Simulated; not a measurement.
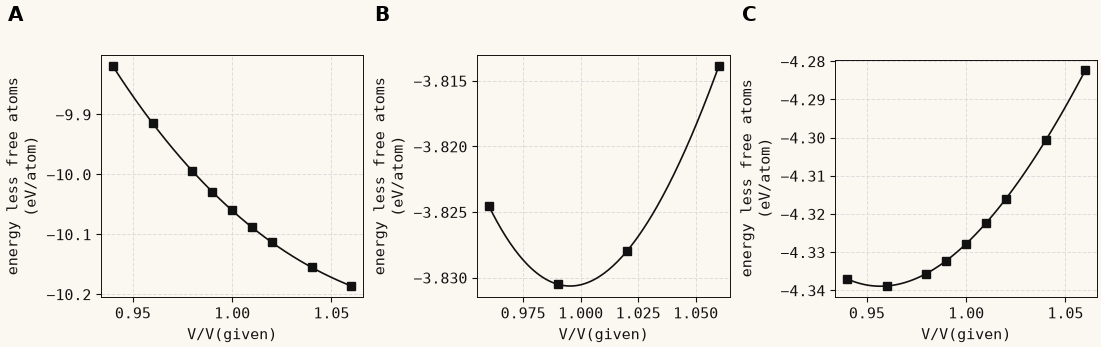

Each panel shows the energy less free atoms against V/V(given) for one of these solids: Cu, Fm-3m (No. 225), 11.8 Å³/atom; ScIn₃, Pm-3m (No. 221), 22.2 Å³/atom; TaN, P6_3/mmc (No. 194), 9.9 Å³/atom.

Calculation: periodic Kohn-Sham DFT of a crystal at fixed atoms, scaled to the stated factor times the given cell; pressure positive in compression, energy less spherical unpolarised free atoms. Level: PBEsol.

### Match the panels to the solids.

A is TaN (energy less free atoms from −10.1862 eV/atom to −9.8199 eV/atom); B is ScIn₃ (energy less free atoms from −3.8305 eV/atom to −3.8139 eV/atom); C is Cu (energy less free atoms from −4.3388 eV/atom to −4.2824 eV/atom, V0 11.3 Å³/atom, B0 170 GPa).

For TaN, limits of the calculation: no spin-orbit coupling on heavy atoms; the volumes run don't bracket the minimum of the energy, so any equilibrium value is extrapolated; the atomic fractions, and in a volume scan the shape, are frozen while scaling, which makes layered, chain and framework solids too stiff.

Time and hardware: 21 timed runs behind this took 13 to 85 s of wall time each (median 29 s), on one thread of Arm Neoverse V2 or Intel Xeon Platinum 8488C (Sapphire Rapids). The hosts were shared, and the program was a development build.
